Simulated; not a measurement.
The compound is SiC (space group P6_3mc, No. 186), taken as a calculation's input that goes back to an entry of the Crystallography Open Database (an earlier step may have relaxed or displaced it).

```xyz
4
Lattice="3.0760 0.0000 0.0000 -1.5380 2.6639 0.0000 0.0000 0.0000 5.0480" Properties=species:S:1:pos:R:3 pbc="T T T"
Si    0.0000    1.7759    2.5240
Si    1.5380    0.8880    0.0000
C     0.0000    1.7759    4.4675
C     1.5380    0.8880    1.9435
```

Bonds are taken as C–Si below 2.2 Å; no other contact counts. Simplification: prune 0- and 1-connected atoms, fold 2-connected ones into links.

What net does this leave?

The result is a uninodal 4-connected, three-periodic net: Si and C are 4-connected nodes. It is the lon net, known from lonsdaleite, wurtzite and tridymite. It is a single net, without interpenetration.

| node | links | point symbol | coordination sequence |
| --- | --- | --- | --- |
| Si and C | 4 | 6^6 | 4 12 25 44 |

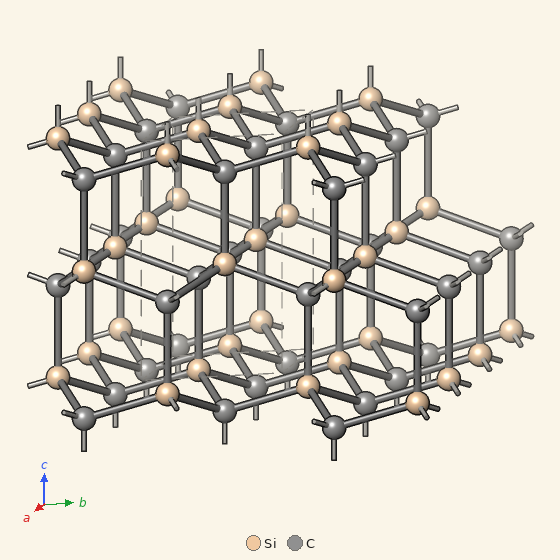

Nodes are coloured by element. Short stubs are edges that leave the cut-out.

The PBE single point behind this (16 atoms in its input) took 1.8 s of wall time on 4 threads (processor not recorded). The command was `dft run input.yaml --threads 4 --pin off --max-ram 5120MiB --backend cpu --events-out ev --progress --plain --runs-dir out`. The program was a development build.
